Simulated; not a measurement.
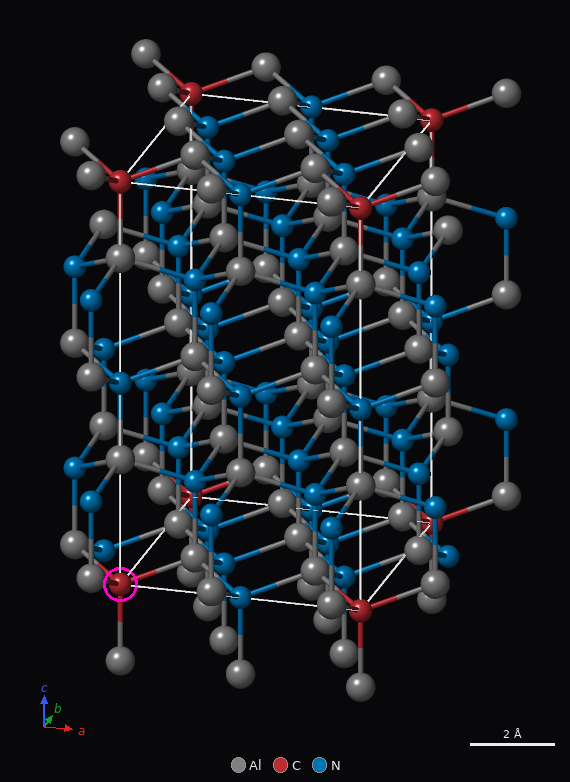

This ball-and-stick model is shown slightly off an axis. The cell (the run's own, in a reduced setting) is outlined; an atom on or near a face, edge or corner is repeated at each equivalent position. The bonded neighbours beyond the faces are included.

Lattice parameters: a = 6.23 Å, b = 8.24 Å, c = 9.96 Å, α = 90.00°, β = 90.00°, γ = 100.89°.

Bonds shown: Al–C up to 2.56 Å, Al–N up to 2.38 Å (cut-off distances).

The composition is Al₂₄CN₂₃.

Question: What are the neighbours of N?

Answer: Four Al in a tetrahedral arrangement at about 1.9 Å.

Question: One atom is circled. What is it, and what surrounds it?

Answer: It is the only carbon atom in the cell, bonded to four Al in a tetrahedral arrangement at about 1.9 Å.

Question: Does the bonding give isolated units, chains, sheets or a framework?

Answer: The bonds build a three-dimensional framework.

The structure was taken from a structure as deposited in the Crystallography Open Database, repeated into a supercell with a point defect put in. Earlier steps of the study, as a rule a relaxation of our own, may have changed the cell and positions, so they can lie some per cent off the listed ones. The program was used for an electronic-structure calculation on it.

At this level of theory the run's own cell isn't at rest (compressed, at 5 GPa and force components up to 1.1 eV/Å), so its distances can differ from those at equilibrium, the more so the softer the solid.

A run of the calculation behind this (48 atoms in its input) took 2 min (wall time) on 4 threads of Arm Neoverse V1, with a peak memory of 2.5 GiB. Command: `dft run input.yaml --threads 4 --pin off --max-ram 8192MiB --backend cpu --events-out ev --progress --plain --runs-dir out`. The host was shared, and the program was a development build.
